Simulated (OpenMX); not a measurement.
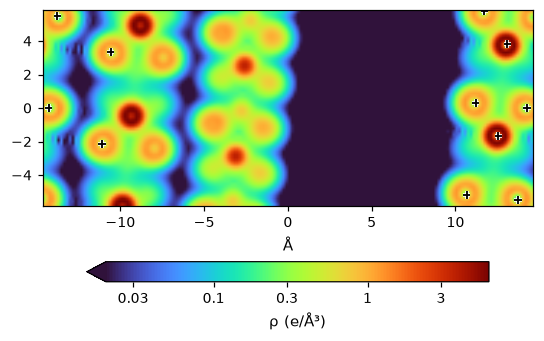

The valence pseudo-density on a plane through atoms (crosses mark nuclei in the plane).

All numbers below come from Kohn-Sham DFT of a periodic cell, PBE, OpenMX 2013 PBE set in OpenMX.

Candidates:
A. Al (slab), a = 2.83 Å, b = 2.83 Å, c = 24.19 Å, α = 90.00°, β = 90.00°, γ = 120.00°. 
B. MoS$_{2}$, a = 3.18 Å, b = 3.18 Å, c = 28.39 Å, α = 90.00°, β = 90.00°, γ = 120.00°. Space group P-6m2; a cell that goes back to a database of computed crystals (as listed there, or changed since), not necessarily the ambient phase; not relaxed (largest force 0.7 eV/Å); computed pressure about 3 GPa in this cell.
C. InTe, a = 4.36 Å, b = 6.16 Å, c = 4.36 Å, α = 90.00°, β = 90.00°, γ = 90.00°. Space group Imm2; changed on purpose from its base cell (atom 1 moved by [0.0, 0.0354, 0.0354] A).

> Which candidate gave the map?

Candidate B: MoS$_{2}$ on the (111) plane of the conventional cell, which holds Mo and S. Mo–S (2.41 Å): the density is about 0.57 e/Å³ at the midpoint.

Timing: 3 timed runs behind this (PBE single point; inputs of 2 to 9 atoms) needed 90 s to 6.3 min of wall time each, on one thread of Arm Neoverse V1 or Arm Neoverse V2. Launch command of the longest: `openmx MoS2.dat -nt 1 > MoS2.std`. The hosts were shared, so the times are rough.
